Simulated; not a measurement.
System: Ta₂N, space group P-3m1 (No. 164).

The given structure:
```xyz
3
Lattice="3.1011 0.0000 0.0000 -1.5506 2.6857 0.0000 0.0000 0.0000 4.8819" Properties=species:S:1:pos:R:3 pbc="T T T"
Ta    1.5506    0.8952    3.6365
Ta    0.0000    1.7904    1.2453
N     0.0000    0.0000    0.0000
```

How it was computed, with an electronic-structure code: homogeneous strain of a crystal along one Voigt pattern with engineering shear, fractional coordinates fixed, by plane-wave density functional theory with PAW datasets, free energies less that of the undisturbed cell; scalar-relativistic. Level: PBE, no spin polarisation.

- wave cutoff: 420 eV
- k mesh: 18×18×10
- occupations: Gaussian
- smearing width: 0.15 eV
- k shift: (0, 0, 0) (mesh steps)
- start: relaxed
- strain pattern: (0, 1, 0, 0, 0, 0) (xx yy zz yz xz xy with engineering shear)

Describe the result: the energy change and tensile stress summed over the strain pattern against strain. The strain takes the values −0.020, −0.015, −0.010, 0.000, 0.005, 0.010, 0.015, 0.020.

The energy rises on both sides of the starting structure, which is therefore the lowest of these points. The energy change is 8.12 meV/atom at strain −0.020 and 7.42 meV/atom at 0.020; the lowest computed point is at strain 0.000 (0.00 meV/atom). The tensile stress summed over the strain pattern rises from −9.8 GPa at strain −0.020 to 8.6 GPa at 0.020, and changes sign near 0.000. The slope of stress against strain at the start, which at zero pressure is the clamped-ion constant C22, is 459 GPa.

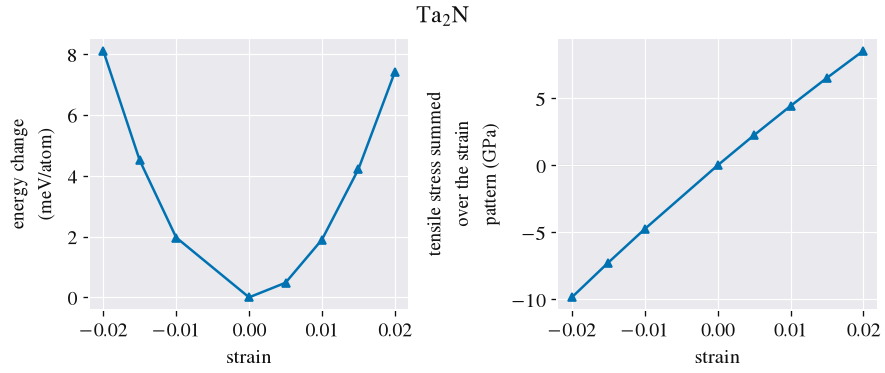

Keep in mind: no spin polarisation, a magnetic state may lie lower.

Run times: 8 of the runs behind this (PBE single point; inputs of 3 atoms) took 15 to 48 s of wall time each (median 37 s), on one thread of Intel Xeon Platinum 8259CL (Skylake/Cascade Lake). Launch command: `dft run input.yaml --threads 1 --pin off --max-ram 2560MiB --backend cpu --events-out ev --progress --plain --runs-dir out`. The hosts were shared, and the program was a development build.
